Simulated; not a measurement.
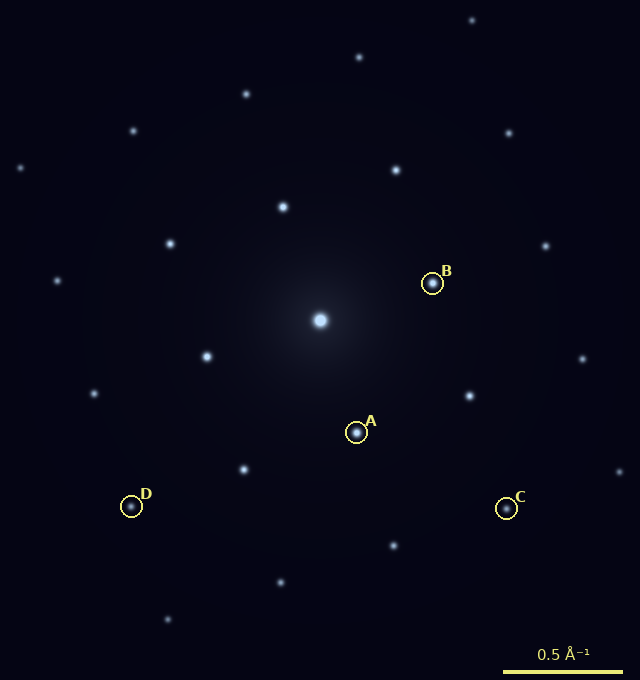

The pattern is a kinematic simulation for 120 kV electrons (no multiple scattering; isotropic B = 0.3 Å²). The zone axis points towards the electron source and the pattern is seen from the source side.

Pt, space group Fm-3m (No. 225), a = 3.992 Å. Structure: coordinates from a relaxation with DFT, RPBE, plane waves (420 eV) with PAW, scalar-relativistic.

Spot A is indexed -2 0 0 and spot B 0 -2 0.

### Index the other marked spots.

C = 2A + B = -4 -2 0 (d = 0.893 Å). D = A − 2B = -2 4 0 (d = 0.893 Å).

### Give [uvw].

The cross product of A and B is parallel to [001]; every spot obeys hu + kv + lw = 0.

Time and hardware: a run of the RPBE relaxation behind this took 7.5 s of wall time on 4 threads (processor not recorded). The program was a development build.
